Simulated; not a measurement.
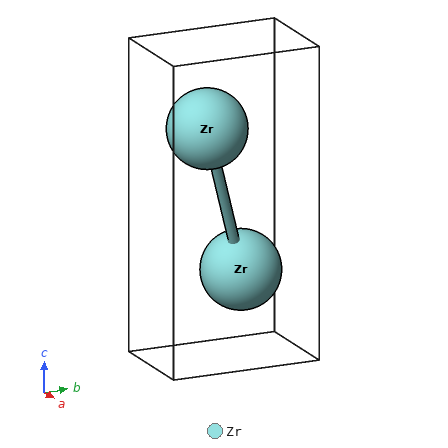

System: Zr, space group P6_3/mmc (No. 194). The picture shows the cell.

Starting cell:
```xyz
2
Lattice="3.2320 0.0000 0.0000 -1.6160 2.7990 0.0000 0.0000 0.0000 5.1470" Properties=species:S:1:pos:R:3 pbc="T T T"
Zr    0.0000    1.8660    1.2868
Zr    1.6160    0.9330    3.8603
```

Computed with an electronic-structure code: one atom of a crystal moved over a plane, all else fixed, by plane-wave density functional theory with PAW datasets, free energies less that of the undisturbed cell. Level: PBEsol, no spin polarisation.

- wave cutoff: 420 eV
- k mesh: 18×18×10
- occupations: Gaussian
- smearing width: 0.15 eV
- k shift: (0, 0, 0) (mesh steps)
- start: as given
- moved atom: 1
- direction 1: (0.7071, 0.7071, 0) (Cartesian unit vector)
- direction 2: (0, 0, 1) (Cartesian unit vector)

What does the calculation give for the map of the energy change over displacement d2 and displacement d1? The grid: displacement d2 −0.6, −0.3, 0, 0.3, 0.6 Å; displacement d1 −0.6, −0.3, 0, 0.3, 0.6 Å.

At the origin the energy is lower than all eight neighbouring grid points, so a minimum lies at or close to the given structure. The energy change is least, 0.00 eV/cell, at displacement d2 of 0 Å and displacement d1 of 0 Å, and largest, 1.13 eV/cell, at displacement d2 of −0.6 Å and displacement d1 of −0.6 Å (and at equivalent points). Near the origin the softest direction lies along displacement d1; the curvature across the valley is 6.1 times that along it.

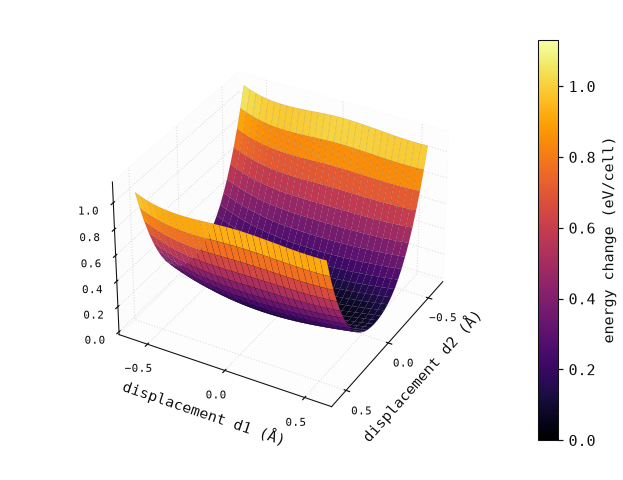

Keep in mind: atoms far too close at some points of the scan; reference crystal is not relaxed.

Timing: 15 of the runs behind this (PBEsol single point; inputs of 2 atoms) took 8.2 to 84 s of wall time each (median 59 s), on one thread of Arm Neoverse V1. Launch command: `dft run input.yaml --threads 1 --pin off --max-ram 2560MiB --backend cpu --events-out ev --progress --plain --runs-dir out`. The hosts were shared, so the times are rough. The program was a development build.
